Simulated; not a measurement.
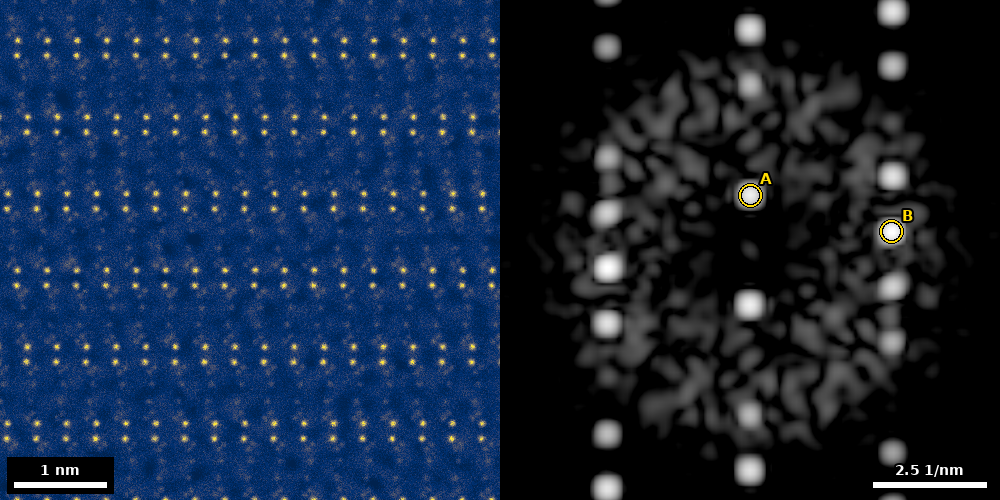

Dark-field STEM-like image of a crystal. Simulation: incoherent imaging, intensity Z^1.8 per atom, probe width 0.50 Å, thin sample. The probe carries 25 % of its weight in a tail 2.5 times as wide. Shot noise and the speckle of an amorphous layer were added.

The right panel is the modulus of the image's Fourier transform on a logarithmic scale.

> Which lattice spacings do the marked spots stand for, and what angle do A and B enclose?

A: 8.2 Å, B: 3.2 Å; A and B enclose about 83°.

The crystal is PaBr$_{3}$O (C2/m, No. 12) along [021]; the spots are (-2 0 0) and (1 1 -2). Atomic positions: the geometry relaxed at fixed volume with the program, DFT PBE, scalar-relativistic, plane waves, PAW.

Run time: the PBE fixed-volume relaxation behind this (10 atoms in its input) took 22 s on 8 threads (processor not recorded). The program was a development build.
